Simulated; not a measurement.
Geometry relaxation, with input and output: C₁₁O (part 3 of 3)

C₁₁O (slab, 12 atoms in the cell); DFT PBEsol, scalar-relativistic, plane waves, PAW, no spin polarisation; cutoff 420 eV, 12×12×1 k-mesh, Gaussian smearing of 0.05 eV. The structure derives from an entry of the Crystallography Open Database. The input holds or restrains some coordinates. It belongs to a series of runs on one base structure; here: CO put at a top C site.

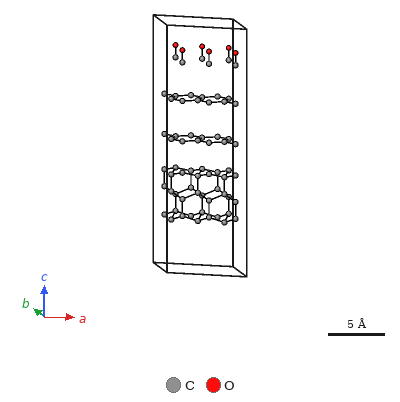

**Figure 1.** The geometry at step 13 of the log (ball-and-stick view of the 3 × 2 repeat of the cell, with the vacuum cut short, seen slightly off an axis).

### Trajectory as extended XYZ, continued
```
12
Lattice="2.4988 0.0000 0.0000 -1.2494 2.1640 0.0000 0.0000 0.0000 28.9943" Properties=species:S:1:pos:R:3:forces:R:3 step=9 energy=-3266.52585
C     0.0000    1.4427    8.5000    0.0000   0.0000   3.4749
C     1.2494    0.7213    9.0226    0.0000   0.0000  -4.4080
C     1.2494    0.7213   10.5804    0.0000   0.0000   1.2792
C     0.0000    1.4427   11.1030    0.0000   0.0000  -2.8353
C     0.0000    1.4427   12.6608    0.0000   0.0000   2.3596
C     1.2494    0.7213   13.0161    0.0000   0.0000   0.0670
C     1.2494    0.7213   15.8145    0.0000   0.0000  -0.0874
C     0.0000    1.4427   15.8277    0.0000   0.0000   0.0721
C     0.0000    1.4427   19.2712    0.0000   0.0000   0.0118
C     1.2494    0.7213   19.2746    0.0000   0.0000  -0.0892
C     1.2494    0.7213   22.3998    0.0000   0.0000   0.2651
O     1.2494    0.7213   23.5344    0.0000   0.0000  -0.1076
12
Lattice="2.4988 0.0000 0.0000 -1.2494 2.1640 0.0000 0.0000 0.0000 28.9943" Properties=species:S:1:pos:R:3:forces:R:3 step=10 energy=-3266.54596
C     0.0000    1.4427    8.5000    0.0000   0.0000   3.4746
C     1.2494    0.7213    9.0226    0.0000   0.0000  -4.4085
C     1.2494    0.7213   10.5804    0.0000   0.0000   1.2847
C     0.0000    1.4427   11.1030    0.0000   0.0000  -2.8327
C     0.0000    1.4427   12.6608    0.0000   0.0000   2.3844
C     1.2494    0.7213   13.0172    0.0000   0.0000   0.0401
C     1.2494    0.7213   15.8228    0.0000   0.0000  -0.0115
C     0.0000    1.4427   15.8396    0.0000   0.0000   0.0138
C     0.0000    1.4427   19.3558    0.0000   0.0000  -0.0062
C     1.2494    0.7213   19.3570    0.0000   0.0000  -0.0313
C     1.2494    0.7213   22.5998    0.0000   0.0000   0.0776
O     1.2494    0.7213   23.7332    0.0000   0.0000   0.0149
12
Lattice="2.4988 0.0000 0.0000 -1.2494 2.1640 0.0000 0.0000 0.0000 28.9943" Properties=species:S:1:pos:R:3:forces:R:3 step=11 energy=-3266.55706
C     0.0000    1.4427    8.5000    0.0000   0.0000   3.4778
C     1.2494    0.7213    9.0226    0.0000   0.0000  -4.4117
C     1.2494    0.7213   10.5804    0.0000   0.0000   1.2906
C     0.0000    1.4427   11.1030    0.0000   0.0000  -2.8335
C     0.0000    1.4427   12.6608    0.0000   0.0000   2.4095
C     1.2494    0.7213   13.0182    0.0000   0.0000   0.0183
C     1.2494    0.7213   15.8366    0.0000   0.0000   0.0563
C     0.0000    1.4427   15.8565    0.0000   0.0000  -0.0446
C     0.0000    1.4427   19.4390    0.0000   0.0000   0.1406
C     1.2494    0.7213   19.4481    0.0000   0.0000  -0.1567
C     1.2494    0.7213   22.7947    0.0000   0.0000   0.0172
O     1.2494    0.7213   23.9278    0.0000   0.0000   0.0360
12
Lattice="2.4988 0.0000 0.0000 -1.2494 2.1640 0.0000 0.0000 0.0000 28.9943" Properties=species:S:1:pos:R:3:forces:R:3 step=12 energy=-3266.56275
C     0.0000    1.4427    8.5000    0.0000   0.0000   3.4826
C     1.2494    0.7213    9.0226    0.0000   0.0000  -4.4165
C     1.2494    0.7213   10.5804    0.0000   0.0000   1.2977
C     0.0000    1.4427   11.1030    0.0000   0.0000  -2.8393
C     0.0000    1.4427   12.6608    0.0000   0.0000   2.4413
C     1.2494    0.7213   13.0190    0.0000   0.0000  -0.0049
C     1.2494    0.7213   15.8611    0.0000   0.0000   0.1001
C     0.0000    1.4427   15.8822    0.0000   0.0000  -0.0811
C     0.0000    1.4427   19.5714    0.0000   0.0000  -0.0093
C     1.2494    0.7213   19.5716    0.0000   0.0000  -0.0068
C     1.2494    0.7213   22.9901    0.0000   0.0000  -0.6342
O     1.2494    0.7213   24.1179    0.0000   0.0000   0.6703
12
Lattice="2.4988 0.0000 0.0000 -1.2494 2.1640 0.0000 0.0000 0.0000 28.9943" Properties=species:S:1:pos:R:3:forces:R:3 step=13 energy=-3266.56947
C     0.0000    1.4427    8.5000    0.0000   0.0000   3.4906
C     1.2494    0.7213    9.0226    0.0000   0.0000  -4.4249
C     1.2494    0.7213   10.5804    0.0000   0.0000   1.3086
C     0.0000    1.4427   11.1030    0.0000   0.0000  -2.8501
C     0.0000    1.4427   12.6608    0.0000   0.0000   2.4871
C     1.2494    0.7213   13.0201    0.0000   0.0000  -0.0379
C     1.2494    0.7213   15.9081    0.0000   0.0000   0.0373
C     0.0000    1.4427   15.9236    0.0000   0.0000  -0.0300
C     0.0000    1.4427   19.6268    0.0000   0.0000   0.0241
C     1.2494    0.7213   19.6283    0.0000   0.0000  -0.0172
C     1.2494    0.7213   23.1808    0.0000   0.0000  -0.2229
O     1.2494    0.7213   24.3122    0.0000   0.0000   0.2361
12
Lattice="2.4988 0.0000 0.0000 -1.2494 2.1640 0.0000 0.0000 0.0000 28.9943" Properties=species:S:1:pos:R:3:forces:R:3 step=14 energy=-3266.57242
C     0.0000    1.4427    8.5000    0.0000   0.0000   3.4948
C     1.2494    0.7213    9.0226    0.0000   0.0000  -4.4297
C     1.2494    0.7213   10.5804    0.0000   0.0000   1.3143
C     0.0000    1.4427   11.1030    0.0000   0.0000  -2.8607
C     0.0000    1.4427   12.6608    0.0000   0.0000   2.5105
C     1.2494    0.7213   13.0203    0.0000   0.0000  -0.0501
C     1.2494    0.7213   15.9405    0.0000   0.0000  -0.0030
C     0.0000    1.4427   15.9520    0.0000   0.0000   0.0158
C     0.0000    1.4427   19.7673    0.0000   0.0000   0.0020
C     1.2494    0.7213   19.7676    0.0000   0.0000   0.0000
C     1.2494    0.7213   23.3754    0.0000   0.0000   0.0549
O     1.2494    0.7213   24.5091    0.0000   0.0000  -0.0482
12
Lattice="2.4988 0.0000 0.0000 -1.2494 2.1640 0.0000 0.0000 0.0000 28.9943" Properties=species:S:1:pos:R:3:forces:R:3 step=15 energy=-3266.57380
C     0.0000    1.4427    8.5000    0.0000   0.0000   3.5045
C     1.2494    0.7213    9.0226    0.0000   0.0000  -4.4404
C     1.2494    0.7213   10.5804    0.0000   0.0000   1.3216
C     0.0000    1.4427   11.1030    0.0000   0.0000  -2.9003
C     0.0000    1.4427   12.6608    0.0000   0.0000   2.5371
C     1.2494    0.7213   13.0187    0.0000   0.0000  -0.0208
C     1.2494    0.7213   16.0301    0.0000   0.0000   0.0343
C     0.0000    1.4427   16.0415    0.0000   0.0000  -0.0419
C     0.0000    1.4427   19.8973    0.0000   0.0000  -0.0017
C     1.2494    0.7213   19.8972    0.0000   0.0000   0.0068
C     1.2494    0.7213   23.5721    0.0000   0.0000   0.0112
O     1.2494    0.7213   24.7055    0.0000   0.0000  -0.0104
12
Lattice="2.4988 0.0000 0.0000 -1.2494 2.1640 0.0000 0.0000 0.0000 28.9943" Properties=species:S:1:pos:R:3:forces:R:3 step=16 energy=-3266.57412
C     0.0000    1.4427    8.5000    0.0000   0.0000   3.5029
C     1.2494    0.7213    9.0226    0.0000   0.0000  -4.4383
C     1.2494    0.7213   10.5804    0.0000   0.0000   1.3176
C     0.0000    1.4427   11.1030    0.0000   0.0000  -2.9100
C     0.0000    1.4427   12.6608    0.0000   0.0000   2.5238
C     1.2494    0.7213   13.0175    0.0000   0.0000   0.0037
C     1.2494    0.7213   16.0335    0.0000   0.0000  -0.0230
C     0.0000    1.4427   16.0410    0.0000   0.0000   0.0212
C     0.0000    1.4427   19.9712    0.0000   0.0000   0.0145
C     1.2494    0.7213   19.9721    0.0000   0.0000  -0.0119
C     1.2494    0.7213   23.6638    0.0000   0.0000  -0.0084
O     1.2494    0.7213   24.7970    0.0000   0.0000   0.0079
12
Lattice="2.4988 0.0000 0.0000 -1.2494 2.1640 0.0000 0.0000 0.0000 28.9943" Properties=species:S:1:pos:R:3:forces:R:3 step=17 energy=-3266.57419
C     0.0000    1.4427    8.5000    0.0000   0.0000   3.5026
C     1.2494    0.7213    9.0226    0.0000   0.0000  -4.4380
C     1.2494    0.7213   10.5804    0.0000   0.0000   1.3173
C     0.0000    1.4427   11.1030    0.0000   0.0000  -2.9102
C     0.0000    1.4427   12.6608    0.0000   0.0000   2.5222
C     1.2494    0.7213   13.0174    0.0000   0.0000   0.0058
C     1.2494    0.7213   16.0315    0.0000   0.0000  -0.0044
C     0.0000    1.4427   16.0402    0.0000   0.0000   0.0038
C     0.0000    1.4427   20.0042    0.0000   0.0000   0.0004
C     1.2494    0.7213   20.0043    0.0000   0.0000   0.0008
C     1.2494    0.7213   23.6959    0.0000   0.0000   0.0100
O     1.2494    0.7213   24.8293    0.0000   0.0000  -0.0105
```

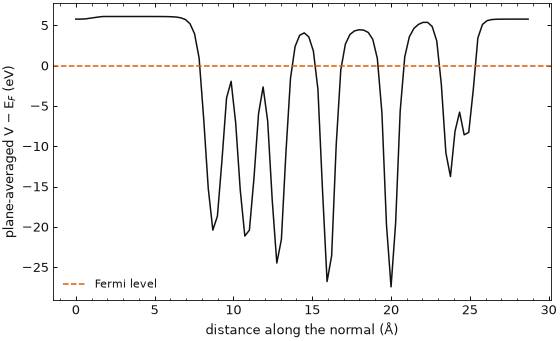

**Figure 2.** Plane average of the electrostatic potential energy of an electron across the cell, from the Fermi level. The vacuum level lies 5.77 eV above the Fermi level on the upper side and 6.09 eV on the lower.

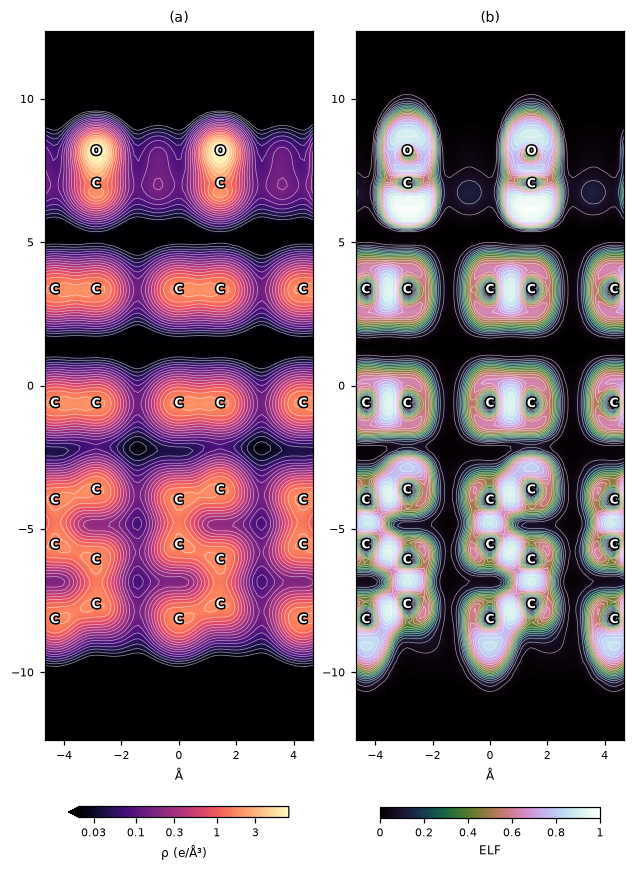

**Figure 3.** (a) valence electron density; (b) electron localisation function on the (110) plane of the calculation cell, a cut from vacuum to vacuum. The section cuts through C and O sites. C–O (1.13 Å): ρ at the midpoint is about 4.1 e/Å³; the ELF peaks at about 0.85 between the atoms (inside overlapping PAW spheres, so only a guide); a double or triple bond. C–C (1.44 Å): ρ is about 1.9 e/Å³ halfway; the ELF peaks at about 0.95 between the atoms (a covalent bond). C–C (1.49 Å): the density is about 1.8 e/Å³ at the midpoint; the ELF peaks at about 0.95 between the atoms, as expected for localised, shared-pair bonding. C–C (1.53 Å): ρ is about 1.6 e/Å³ halfway; the ELF peaks at about 0.95 between the atoms, which marks a shared electron pair. The density dies away to nearly zero in the vacuum. In a PAW calculation such maps are meaningful between the atoms, not at the nuclei.

This output came from the following input.

### Input
```yaml
crystal:
  lattice:
    - [2.4988149646, 0.0, 0.0]
    - [-1.2494074823, 2.1640372387, 0.0]
    - [0.0, 0.0, 28.9942861297]
  atoms:
    - { symbol: C, position: [0.3333333333, 0.6666666667, 0.2931612098] }
    - { symbol: C, position: [0.6666666667, 0.3333333333, 0.3111859602] }
    - { symbol: C, position: [0.6666666667, 0.3333333333, 0.3649138935] }
    - { symbol: C, position: [0.3333333333, 0.6666666667, 0.3829386438] }
    - { symbol: C, position: [0.3333333333, 0.6666666667, 0.4366665771] }
    - { symbol: C, position: [0.6666666667, 0.3333333333, 0.4489776095] }
    - { symbol: C, position: [0.6666666667, 0.3333333333, 0.5534986819] }
    - { symbol: C, position: [0.3333333333, 0.6666666667, 0.5537985066] }
    - { symbol: C, position: [0.3333333333, 0.6666666667, 0.6876438218] }
    - { symbol: C, position: [0.6666666667, 0.3333333333, 0.687645433] }
    - { symbol: C, position: [0.6666666667, 0.3333333333, 0.7421389285] }
    - { symbol: O, position: [0.6666666667, 0.3333333333, 0.7818019157] }
basis:
  ecutwfc: 420
kpoints:
  mp_grid: { grid: [12, 12, 1] }
hamiltonian:
  xc: pbesol
scf:
  occupations: { method: gaussian, width: 0.05 }
output:
  forces: true
  eigenvalues: true
  write_density: true
  write_potential: true
  elf: true
  volumetric_format: npy
relax:
  adjacent_minimum: "off"
  f_tol: 0.03
  max_steps: 70
  constraints: [{ sites: [0, 1, 2, 3, 4] }]
efield:
  axis: 3
  dipole_correction: true
  ramp_width: 0.04
```

Launch command:
```bash
dft run input.yaml --threads 2 --pin off --max-ram 5120MiB --backend cpu --events-out ev --progress --plain --runs-dir out
```

### Results in brief

| quantity | value |
| --- | --- |
| outcome | converged under the restraints of the input |
| electrons treated | 50 |
| free energy | −3266.5742 eV |
| work function, top face | 5.77 eV |
| work function, bottom face | 6.09 eV |
| Fermi energy | 2.601 eV |
| gap on the k-point mesh | none (metallic) |
| final volume | 156.79 Å³ |
| work function (upper face) | 5.77 eV |
| largest force (length of the vector) at the end, held atoms and coordinates included | 4.438 eV/Å |
| hardware | 2 threads of AMD EPYC (Zen 3), 192 GiB of memory available, shared host |
| wall time | 2.8 min (CPU time 5.5 min) |
| peak memory | 0.46 GiB |

### Remarks

The electronic state found may not be the lowest one. Notes on the run: the exchange-correlation potential is rough where the density is thin.
